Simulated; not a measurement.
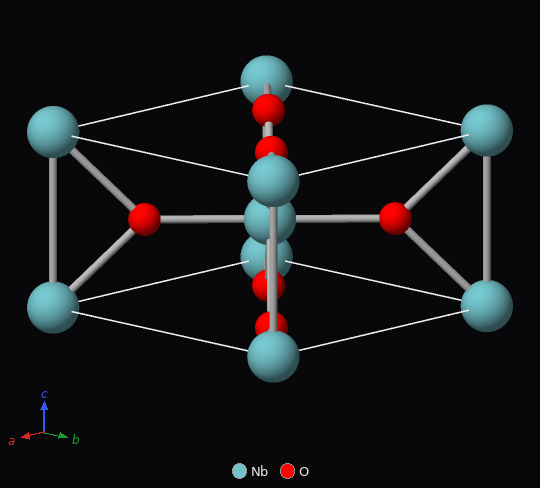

NbO2, space group P4_2/mnm (No. 136), a = 4.951 Å, b = 4.951 Å, c = 2.909 Å, α = 90.00°, β = 90.00°, γ = 90.00°

```
site  Wyckoff       x       y       z
  Nb       2a  0.5000  0.5000  0.5000
   O       4f  0.7109  0.7109  0.0000
```

Source: the geometry relaxed at a target pressure of 2 GPa with DFT PBE, scalar-relativistic, plane waves, PAW.

How is the cell volume shared among the sites in a plain Voronoi partition?

```json
{"site": "Nb", "faces above 1 % of the sphere": "6", "volume (Å³)": "8.69", "solid angle by neighbour (%)": "O 99 Nb 1"}
{"site": "O", "faces above 1 % of the sphere": "15", "volume (Å³)": "13.48", "solid angle by neighbour (%)": "O 50 Nb 50"}
```

Weighted by multiplicity the volumes add up to the cell volume, 71.3 Å³.

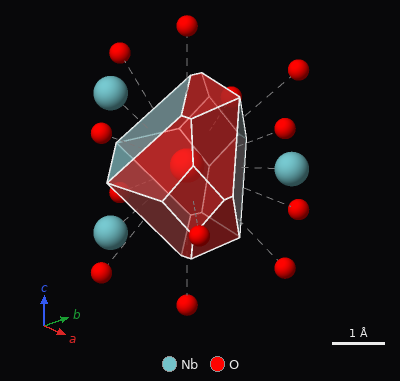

The computed Voronoi cell of O, with the neighbours that bound it.

Time and hardware: the run behind this (6 atoms in its input) needed 63 s of wall time on one thread of Intel Xeon Platinum 8259CL (Skylake/Cascade Lake), with a peak memory of 0.53 GiB. The host was shared, so the time is rough. The program was a development build.
